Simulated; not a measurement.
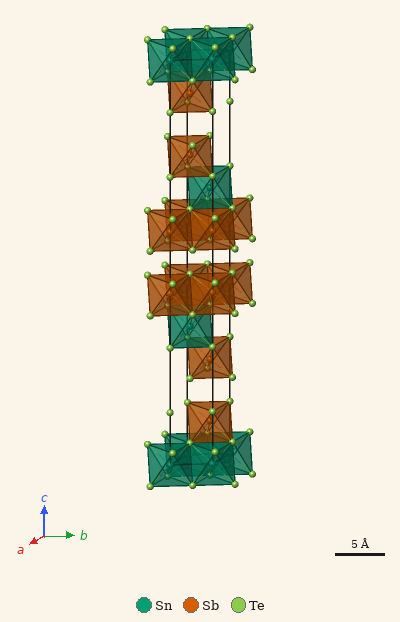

The structure as given in the input (polyhedral view of the cell 3 times as large as that of the calculation, set on its symmetry axes, seen slightly off an axis; polyhedra are completed across the faces of the cell).

SnSb2Te4: geometry relaxation (part 1 of 2)

System: SnSb2Te4 (R-3m, 7 atoms in the cell).
Method: DFT, PBE, plane waves, PAW, no spin polarisation.

The structure derives from a Materials Project entry.

The input
```yaml
crystal:
  lattice:
    - [2.2127762892, 1.2775469862, 14.4853796706]
    - [-2.2127762892, 1.2775469862, 14.4853796706]
    - [0.0, -2.5550939725, 14.4853796706]
  atoms:
    - { symbol: Sn, position: [0.0, 0.0, 0.0] }
    - { symbol: Sb, position: [0.5761075029, 0.5761075029, 0.5761075029] }
    - { symbol: Sb, position: [0.4238924971, 0.4238924971, 0.4238924971] }
    - { symbol: Te, position: [0.8708485334, 0.8708485334, 0.8708485334] }
    - { symbol: Te, position: [0.1291514666, 0.1291514666, 0.1291514666] }
    - { symbol: Te, position: [0.7110208043, 0.7110208043, 0.7110208043] }
    - { symbol: Te, position: [0.2889791957, 0.2889791957, 0.2889791957] }
basis:
  ecutwfc: 420
kpoints:
  mp_grid: { grid: [6, 6, 6] }
hamiltonian:
  xc: pbe
scf:
  occupations: { method: fixed }
output:
  forces: true
  stress: true
  eigenvalues: true
relax:
  adjacent_minimum: "off"
  f_tol: 0.01
  max_steps: 30
  cell: { stress_tol: 0.1, fix: [volume] }
```

Launched with:
```bash
dft run input.yaml --threads 1 --pin off --max-ram 2560MiB --backend cpu --events-out ev --progress --plain --runs-dir out
```

Output
```
basis.fft_grid_basis auto: the FFT boxes are laid along the combinations [[1, 0, -1], [0, 1, -1], [0, 0, 1]] of the cell's own vectors, 4.426, 4.426 and 14.709 Å long. The dense box has 30×30×100 points. Along the cell's own vectors, as sized, it would have 100×100×100, 11.11 times as many. Of the 12 symmetry operations that the crystal satisfies within crystal.symmetry.tolerance (time reversal apart; of a slab, those that keep its plane) the dense box along the cell's own vectors carries 12, and the one as laid loses 8 of those. basis.fft_grid_basis: typed keeps the cell's own vectors: state it where this run's energies or levels are differenced outside the engine with another run's, or held beside a run that keeps those vectors.
Engine: dft, aarch64-unknown-linux-gnu
Pseudopotentials: kind: paw
Pseudopotential: Sn, paw, valence charge 14, recommended cutoff 420 eV (normal), Sn.paw
Pseudopotential: Sb, paw, valence charge 15, recommended cutoff 420 eV (normal), Sb.paw
Pseudopotential: Te, paw, valence charge 16, recommended cutoff 420 eV (normal), Te.paw
Functional definition: PBE
  parameter kappa = 0.804
  parameter beta = 0.06672455060314922
  exchange = pbe_x(kappa = kappa, mu = beta*pi^2/3)
  correlation = pbe_c(beta = beta)
Crystal: 7 atoms, lattice volume = 245.695 Å³
Basis set: ecut = 420 eV, 4843 PW (Γ), FFT grids on a1−a3, a2−a3, a3, exchange–correlation on 60×60×200 points (8 copies of the dense FFT grid, shifted against one another)
Bands: 65, of which v1, the nominal top of the filled ones, is band 54 counted from 1 (53 counted from 0)
Symmetry: 12 space group operations
Space group: R-3m (ITA 166), of the structure as read, at distance tolerance 6.3e-5 Å
k-points: 32 of 216
Non-local potential: Sn, projectors of the file, l = 0: 2, l = 1: 2, l = 2: 2, l = 3: 2
Non-local potential: Sb, projectors of the file, l = 0: 2, l = 1: 2, l = 2: 2, l = 3: 2
Non-local potential: Te, projectors of the file, l = 0: 2, l = 1: 2, l = 2: 2, l = 3: 2
PAW form: soft (Blöchl's): semilocal exchange-correlation on the pseudo side does not see the compensation charge
PAW one-centre angular grid: Sn, 590 points (default); XC on 64 Gauss nodes
PAW one-centre angular grid: Sb, 590 points (default); XC on 64 Gauss nodes
PAW one-centre angular grid: Te, 590 points (default); XC on 64 Gauss nodes
Initial density: superposition of atomic densities (neutral atoms: chi_scale 0, normalization atom), corrected by the library's trained network
Initial wavefunctions: pseudopotential atomic-orbital guess
Functional: x = pbe(κ = 0.804, μ = 0.2195149727645171), c = pbe(β = 0.06672455060314922)
SCF iter   1: F=—  HF=-46914.239012 eV  |F-HF|=—  |Δ(HF+E_count)|=         —  Δρ=1.17e-3  dr2=7.95e-3  ethr=1.77e-3  ⟨swp⟩=5.1  Hψ=6602  notcnv=0  defer=263
preconditioner: auto → Resta (q_TF=auto, 2.379 Å⁻¹)  ε∞=4.4  [insulator: Δε(μ)=0.398 eV  Ē_g=7.888 eV  n_scr=58 (ndim 8)  ℏωp=14.6 eV  f_vac=0.037  ε∞_Penn≈4.4]
SCF iter   2: F=—  HF=-46914.235417 eV  |F-HF|=—  |Δ(HF+E_count)|=   3.59e-3  Δρ=6.19e-4  dr2=6.17e-3  ethr=7.36e-6  ⟨swp⟩=3.0  Hψ=4292  notcnv=0  defer=284
SCF iter   3: F=—  HF=-46914.235249 eV  |F-HF|=—  |Δ(HF+E_count)|=   1.68e-4  Δρ=4.73e-4  dr2=1.00e-3  ethr=5.71e-6  ⟨swp⟩=2.0  Hψ=2175  notcnv=0  defer=284
SCF iter   4: F=—  HF=-46914.235466 eV  |F-HF|=—  |Δ(HF+E_count)|=   2.17e-4  Δρ=2.00e-4  dr2=1.59e-4  ethr=9.27e-7  ⟨swp⟩=3.0  Hψ=3089  notcnv=0  defer=284
SCF iter   5: F=—  HF=-46914.235512 eV  |F-HF|=—  |Δ(HF+E_count)|=   4.64e-5  Δρ=9.33e-5  dr2=2.31e-5  ethr=1.47e-7  ⟨swp⟩=2.0  Hψ=2366  notcnv=0  defer=178
SCF iter   6: F=—  HF=-46914.235548 eV  |F-HF|=—  |Δ(HF+E_count)|=   3.57e-5  Δρ=1.95e-5  dr2=1.52e-6  ethr=2.14e-8  ⟨swp⟩=2.0  Hψ=3675  notcnv=0  defer=157
SCF iter   7: F=—  HF=-46914.235549 eV  |F-HF|=—  |Δ(HF+E_count)|=   1.12e-6  Δρ=8.26e-6  dr2=3.76e-7  ethr=1.41e-9  ⟨swp⟩=2.0  Hψ=2907  notcnv=0  defer=157
SCF iter   8: F=-46914.235549 eV  HF=-46914.235549 eV  |F-HF|=1.05e-8  |Δ(HF+E_count)|=   3.28e-7  Δρ=2.95e-6  dr2=2.86e-8  ethr=9.26e-11  ⟨swp⟩=13.9  Hψ=11289  notcnv=0
SCF 1 converged in 8 iterations: F = -46914.235549 eV  dr2 = 2.86e-8
  greatest PAW one-centre occupation: 0.998 electrons in one spin orbital (limit 2), on the Te atom at site 4 (counted from 0), in its partial waves of l = 2
relax step   1: F+E_penalty+E_count = -46914.23554946 eV  Δ(F+E_penalty+E_count) = +0.000e0 eV  max|allowed force component| = 1.912e-1 eV/Å  Δτ_max = 0.0000 Å  P = -1.214 GPa  Ω = 245.695 Å³  fix = [volume]  reactions: volume -1.214 GPa  (8 SCF iters, dr2 threshold 1.00e-7 eV, accepted)
Initial density: handed on by an earlier stage of this run
Initial wavefunctions: those handed on with the density
iter 1 solved again at ethr=3.17e-5 eV; its pass at ethr=3.10e-3 eV (dr2=3.42e-2 eV) is discarded
SCF iter   1: F=—  HF=-46914.244191 eV  |F-HF|=—  |Δ(HF+E_count)|=         —  Δρ=3.78e-3  dr2=3.60e-2  ethr=3.17e-5  ⟨swp⟩=2.0  Hψ=7999  notcnv=0  defer=282
preconditioner: auto → Resta (q_TF=auto, 2.379 Å⁻¹)  ε∞=4.3  [insulator: Δε(μ)=0.491 eV  Ē_g=8.017 eV  n_scr=58 (ndim 8)  ℏωp=14.6 eV  f_vac=0.069  ε∞_Penn≈4.3]
SCF iter   2: F=—  HF=-46914.243974 eV  |F-HF|=—  |Δ(HF+E_count)|=   2.16e-4  Δρ=2.38e-3  dr2=2.30e-2  ethr=3.17e-5  ⟨swp⟩=3.0  Hψ=2326  notcnv=0  defer=284
SCF iter   3: F=—  HF=-46914.245129 eV  |F-HF|=—  |Δ(HF+E_count)|=   1.16e-3  Δρ=1.19e-3  dr2=2.50e-2  ethr=2.13e-5  ⟨swp⟩=3.0  Hψ=2354  notcnv=0  defer=284
SCF iter   4: F=—  HF=-46914.243927 eV  |F-HF|=—  |Δ(HF+E_count)|=   1.20e-3  Δρ=2.26e-4  dr2=1.19e-4  ethr=2.13e-5  ⟨swp⟩=2.0  Hψ=2137  notcnv=0  defer=284
SCF iter   5: F=—  HF=-46914.244025 eV  |F-HF|=—  |Δ(HF+E_count)|=   9.80e-5  Δρ=9.03e-5  dr2=1.67e-5  ethr=1.10e-7  ⟨swp⟩=2.0  Hψ=2680  notcnv=0  defer=282
SCF iter   6: F=—  HF=-46914.244038 eV  |F-HF|=—  |Δ(HF+E_count)|=   1.27e-5  Δρ=1.35e-5  dr2=7.45e-7  ethr=1.55e-8  ⟨swp⟩=2.0  Hψ=2540  notcnv=0  defer=284
SCF iter   7: F=-46914.244038 eV  HF=-46914.244038 eV  |F-HF|=9.87e-8  |Δ(HF+E_count)|=   7.65e-7  Δρ=5.03e-6  dr2=1.05e-7  ethr=6.48e-10  ⟨swp⟩=13.5  Hψ=11284  notcnv=0
SCF 2 converged in 7 iterations: F = -46914.244038 eV  dr2 = 1.05e-7
relax step   2: F+E_penalty+E_count = -46914.24403845 eV  Δ(F+E_penalty+E_count) = -8.489e-3 eV  max|allowed force component| = 1.519e-1 eV/Å  Δτ_max = 0.1834 Å  P = +0.043 GPa  Ω = 245.695 Å³  energy of the carried Pulay correction = +1.259e-17 eV  fix = [volume]  reactions: volume +0.043 GPa  (7 SCF iters, dr2 threshold 7.00e-7 eV, accepted)
Basis set: ecut = 420 eV, 4807 PW (Γ), FFT grids on a1−a3, a2−a3, a3, exchange–correlation on 60×60×200 points (8 copies of the dense FFT grid, shifted against one another)
iter 1 solved again at ethr=6.19e-6 eV; its pass at ethr=3.10e-3 eV (dr2=6.68e-3 eV) is discarded
SCF iter   1: F=—  HF=-46914.256525 eV  |F-HF|=—  |Δ(HF+E_count)|=         —  Δρ=1.26e-3  dr2=5.95e-3  ethr=6.19e-6  ⟨swp⟩=2.8  Hψ=8303  notcnv=0  defer=284
preconditioner: auto → Resta (q_TF=auto, 2.379 Å⁻¹)  ε∞=4.4  [insulator: Δε(μ)=0.499 eV  Ē_g=7.973 eV  n_scr=58 (ndim 8)  ℏωp=14.6 eV  f_vac=0.059  ε∞_Penn≈4.4]
SCF iter   2: F=—  HF=-46914.256365 eV  |F-HF|=—  |Δ(HF+E_count)|=   1.60e-4  Δρ=8.04e-4  dr2=4.59e-3  ethr=5.51e-6  ⟨swp⟩=2.5  Hψ=2327  notcnv=0  defer=284
SCF iter   3: F=—  HF=-46914.256231 eV  |F-HF|=—  |Δ(HF+E_count)|=   1.34e-4  Δρ=4.77e-4  dr2=1.53e-3  ethr=4.25e-6  ⟨swp⟩=2.0  Hψ=2209  notcnv=0  defer=284
SCF iter   4: F=—  HF=-46914.256199 eV  |F-HF|=—  |Δ(HF+E_count)|=   3.22e-5  Δρ=1.72e-4  dr2=1.27e-4  ethr=1.42e-6  ⟨swp⟩=1.4  Hψ=1971  notcnv=0  defer=284
SCF iter   5: F=—  HF=-46914.256186 eV  |F-HF|=—  |Δ(HF+E_count)|=   1.23e-5  Δρ=4.01e-5  dr2=9.88e-6  ethr=1.18e-7  ⟨swp⟩=2.0  Hψ=2467  notcnv=0  defer=254
SCF iter   6: F=-46914.256189 eV  HF=-46914.256189 eV  |F-HF|=2.48e-7  |Δ(HF+E_count)|=   2.30e-6  Δρ=1.03e-5  dr2=3.71e-7  ethr=6.48e-10  ⟨swp⟩=12.0  Hψ=12457  notcnv=0
SCF 3 converged in 6 iterations: F = -46914.256189 eV  dr2 = 3.71e-7
relax step   3: F+E_penalty+E_count = -46914.25618889 eV  Δ(F+E_penalty+E_count) = -1.215e-2 eV  max|allowed force component| = 1.175e-2 eV/Å  Δτ_max = 0.0571 Å  P = -0.372 GPa  Ω = 245.695 Å³  energy of the carried Pulay correction = +1.259e-17 eV  fix = [volume]  reactions: volume -0.372 GPa  (6 SCF iters, dr2 threshold 7.00e-7 eV, accepted)
Basis set: ecut = 420 eV, 4849 PW (Γ), FFT grids on a1−a3, a2−a3, a3, exchange–correlation on 60×60×200 points (8 copies of the dense FFT grid, shifted against one another)
iter 1 solved again at ethr=2.58e-7 eV; its pass at ethr=3.10e-3 eV (dr2=2.79e-4 eV) is discarded
SCF iter   1: F=—  HF=-46914.257711 eV  |F-HF|=—  |Δ(HF+E_count)|=         —  Δρ=3.03e-4  dr2=2.35e-4  ethr=2.58e-7  ⟨swp⟩=3.0  Hψ=8645  notcnv=0  defer=284
preconditioner: auto → Resta (q_TF=auto, 2.379 Å⁻¹)  ε∞=4.3  [insulator: Δε(μ)=0.538 eV  Ē_g=7.979 eV  n_scr=58 (ndim 8)  ℏωp=14.6 eV  f_vac=0.061  ε∞_Penn≈4.3]
SCF iter   2: F=—  HF=-46914.257712 eV  |F-HF|=—  |Δ(HF+E_count)|=   3.90e-7  Δρ=1.72e-4  dr2=9.63e-5  ethr=2.18e-7  ⟨swp⟩=1.7  Hψ=2093  notcnv=0  defer=269
SCF iter   3: F=—  HF=-46914.257696 eV  |F-HF|=—  |Δ(HF+E_count)|=   1.55e-5  Δρ=9.86e-5  dr2=1.36e-4  ethr=8.92e-8  ⟨swp⟩=2.0  Hψ=2242  notcnv=0  defer=221
SCF iter   4: F=—  HF=-46914.257692 eV  |F-HF|=—  |Δ(HF+E_count)|=   4.25e-6  Δρ=1.71e-5  dr2=1.53e-6  ethr=8.92e-8  ⟨swp⟩=1.9  Hψ=2160  notcnv=0  defer=160
SCF iter   5: F=—  HF=-46914.257720 eV  |F-HF|=—  |Δ(HF+E_count)|=   2.82e-5  Δρ=7.48e-6  dr2=1.77e-7  ethr=1.41e-9  ⟨swp⟩=2.0  Hψ=2676  notcnv=0  defer=147
SCF iter   6: F=-46914.257721 eV  HF=-46914.257721 eV  |F-HF|=4.60e-9  |Δ(HF+E_count)|=   1.29e-7  Δρ=1.93e-6  dr2=1.66e-8  ethr=7.50e-11  ⟨swp⟩=12.4  Hψ=10982  notcnv=0
SCF 4 converged in 6 iterations: F = -46914.257721 eV  dr2 = 1.66e-8
relax step   4: F+E_penalty+E_count = -46914.25772051 eV  Δ(F+E_penalty+E_count) = -1.532e-3 eV  max|allowed force component| = 7.149e-3 eV/Å  Δτ_max = 0.0112 Å  P = -0.295 GPa  Ω = 245.695 Å³  fix = [volume]  reactions: volume -0.295 GPa  (6 SCF iters, dr2 threshold 8.11e-8 eV, accepted)
Basis set: ecut = 420 eV, 4855 PW (Γ), FFT grids on a1−a3, a2−a3, a3, exchange–correlation on 60×60×200 points (8 copies of the dense FFT grid, shifted against one another)
iter 1 solved again at ethr=1.84e-7 eV; its pass at ethr=3.10e-3 eV (dr2=1.99e-4 eV) is discarded
SCF iter   1: F=—  HF=-46914.257993 eV  |F-HF|=—  |Δ(HF+E_count)|=         —  Δρ=3.24e-4  dr2=1.73e-4  ethr=1.84e-7  ⟨swp⟩=3.0  Hψ=8342  notcnv=0  defer=284
preconditioner: auto → Resta (q_TF=auto, 2.379 Å⁻¹)  ε∞=4.3  [insulator: Δε(μ)=0.557 eV  Ē_g=7.989 eV  n_scr=58 (ndim 8)  ℏωp=14.6 eV  f_vac=0.065  ε∞_Penn≈4.3]
SCF iter   2: F=—  HF=-46914.257996 eV  |F-HF|=—  |Δ(HF+E_count)|=   3.80e-6  Δρ=1.87e-4  dr2=5.62e-5  ethr=1.60e-7  ⟨swp⟩=2.0  Hψ=2035  notcnv=0  defer=273
SCF iter   3: F=—  HF=-46914.257997 eV  |F-HF|=—  |Δ(HF+E_count)|=   9.26e-7  Δρ=3.47e-5  dr2=2.61e-5  ethr=5.20e-8  ⟨swp⟩=2.0  Hψ=2407  notcnv=0  defer=236
SCF iter   4: F=—  HF=-46914.257993 eV  |F-HF|=—  |Δ(HF+E_count)|=   4.01e-6  Δρ=2.05e-5  dr2=9.16e-6  ethr=2.41e-8  ⟨swp⟩=2.0  Hψ=2215  notcnv=0  defer=202
SCF iter   5: F=—  HF=-46914.258016 eV  |F-HF|=—  |Δ(HF+E_count)|=   2.32e-5  Δρ=8.14e-6  dr2=3.70e-7  ethr=8.48e-9  ⟨swp⟩=1.7  Hψ=2104  notcnv=0  defer=165
SCF iter   6: F=—  HF=-46914.258016 eV  |F-HF|=—  |Δ(HF+E_count)|=   8.81e-8  Δρ=2.90e-6  dr2=4.90e-8  ethr=3.43e-10  ⟨swp⟩=2.0  Hψ=2997  notcnv=0  defer=165
SCF iter   7: F=—  HF=-46914.258017 eV  |F-HF|=—  |Δ(HF+E_count)|=   9.19e-9  Δρ=8.01e-7  dr2=2.75e-9  ethr=4.54e-11  ⟨swp⟩=2.3  Hψ=2593  notcnv=0  defer=165
SCF iter   8: F=—  HF=-46914.258017 eV  |F-HF|=—  |Δ(HF+E_count)|=   2.97e-9  Δρ=3.06e-7  dr2=3.53e-10  ethr=2.55e-12  ⟨swp⟩=2.0  Hψ=3664  notcnv=0  defer=165
SCF iter   9: F=-46914.258017 eV  HF=-46914.258017 eV  |F-HF|=0.00e0  |Δ(HF+E_count)|=  1.02e-10  Δρ=9.22e-8  dr2=3.23e-11  ethr=1.00e-12  ⟨swp⟩=11.4  Hψ=10167  notcnv=0
SCF 5 converged in 9 iterations: F = -46914.258017 eV  dr2 = 3.23e-11
relax step   5: F+E_penalty+E_count = -46914.25801650 eV  Δ(F+E_penalty+E_count) = -2.960e-4 eV  max|allowed force component| = 1.041e-3 eV/Å  Δτ_max = 0.0136 Å  P = -0.199 GPa  Ω = 245.695 Å³  energy of the carried Pulay correction = +1.259e-17 eV  fix = [volume]  reactions: volume -0.199 GPa  (9 SCF iters, accepted)
Basis set: ecut = 420 eV, 4855 PW (Γ), FFT grids on a1−a3, a2−a3, a3, exchange–correlation on 60×60×216 points (8 copies of the dense FFT grid, shifted against one another)
Initial wavefunctions: pseudopotential atomic-orbital guess (no wavefunctions were taken with the density)
iter 1 solved again at ethr=2.73e-7 eV; its pass at ethr=3.10e-3 eV (dr2=2.95e-4 eV) is discarded
SCF iter   1: F=—  HF=-46914.257067 eV  |F-HF|=—  |Δ(HF+E_count)|=         —  Δρ=1.18e-4  dr2=8.35e-7  ethr=2.73e-7  ⟨swp⟩=3.9  Hψ=11977  notcnv=0  defer=285
preconditioner: auto → Resta (q_TF=auto, 2.379 Å⁻¹)  ε∞=4.3  [insulator: Δε(μ)=0.557 eV  Ē_g=7.992 eV  n_scr=58 (ndim 8)  ℏωp=14.6 eV  f_vac=0.064  ε∞_Penn≈4.3]
SCF iter   2: F=—  HF=-46914.257772 eV  |F-HF|=—  |Δ(HF+E_count)|=   7.06e-4  Δρ=5.98e-5  dr2=2.81e-7  ethr=7.73e-10  ⟨swp⟩=2.8  Hψ=3762  notcnv=0  defer=273
SCF iter   3: F=—  HF=-46914.257994 eV  |F-HF|=—  |Δ(HF+E_count)|=   2.22e-4  Δρ=1.36e-5  dr2=5.05e-7  ethr=2.60e-10  ⟨swp⟩=2.0  Hψ=2534  notcnv=0  defer=273
SCF iter   4: F=—  HF=-46914.258005 eV  |F-HF|=—  |Δ(HF+E_count)|=   1.13e-5  Δρ=9.23e-7  dr2=9.50e-10  ethr=2.60e-10  ⟨swp⟩=2.0  Hψ=2176  notcnv=0  defer=273
SCF iter   5: F=-46914.258005 eV  HF=-46914.258005 eV  |F-HF|=1.82e-10  |Δ(HF+E_count)|=   3.97e-8  Δρ=1.85e-7  dr2=1.90e-10  ethr=1.00e-12  ⟨swp⟩=14.5  Hψ=12383  notcnv=0
SCF 6 converged in 5 iterations: F = -46914.258005 eV  dr2 = 1.90e-10
relax step   6: F+E_penalty+E_count = -46914.25800521 eV  Δ(F+E_penalty+E_count) = +1.130e-5 eV  max|allowed force component| = 1.040e-3 eV/Å  Δτ_max = 0.0000 Å  P = -0.199 GPa  Ω = 245.695 Å³  fix = [volume]  reactions: volume -0.199 GPa  stress off target by 2.75e-3 GPa on what of the cell is left free  SCF on the basis re-selected at this cell (its energy is not comparable with the rows above)  (5 SCF iters)
```

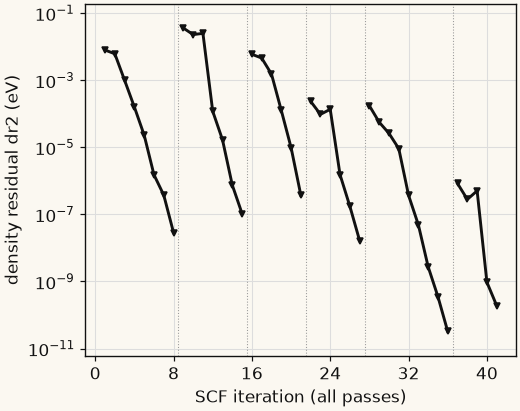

Convergence of the self-consistent field: density residual dr2 against the SCF iteration. The dotted lines part the SCF passes of the relaxation: geometry steps, rejected trials and re-solves on a re-selected basis. The 6 passes take 5 to 9 iterations each, 41 in all.

Run time: a run of the PBE fixed-volume relaxation behind this (7 atoms in its input) took 2.6 min (wall time) on one thread of Arm Neoverse V2, with a peak memory of 0.71 GiB. The host was shared with other jobs. The program was a development build.
